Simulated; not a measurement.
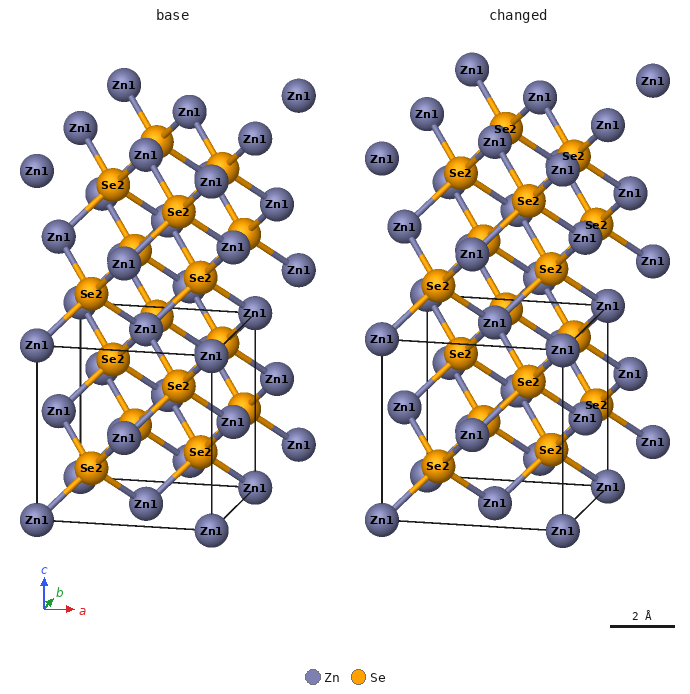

Left: a symmetric starting cell of ZnSe. Right: the same structure after one change, at the same scale. A ball-and-stick model of the conventional cell (4 times the calculation's cell), repeated 1 × 2 × 2 with one cell outlined, seen slightly off an axis. Lengths and directions refer to the drawn axes.

All numbers below come from an electronic-structure code, DFT LDA, scalar-relativistic, plane waves, PAW. Settings: plane-wave cutoff 420 eV; k-point mesh 8 × 8 × 8; occupations gaussian; smearing width 0.02 eV; no spin polarisation.

### What distinguishes the right structure from the left one?

All lengths are scaled by +3.5 % (volume +11.0 %), the atoms keeping their fractional coordinates. No relaxation follows. The starting cell wasn't computed here and needn't be at equilibrium, so pressure and forces aren't due to the change alone.

### And its effect?

The pressure is −7.9 GPa (not all of it need come from the change, since the unchanged cell can be under pressure at this level too). All forces vanish by symmetry. Among the bonded contacts that change: Se–Zn 2.454 → 2.541 Å. The space group stays F-43m (No. 216).

The LDA single point behind this (2 atoms in its input) took 4.1 s of wall time on one thread (processor not recorded). The command was `dft run input.yaml --threads 1 --pin off --max-ram 1331MiB --backend cpu --events-out ev --progress --plain --runs-dir out`. The program was a development build.
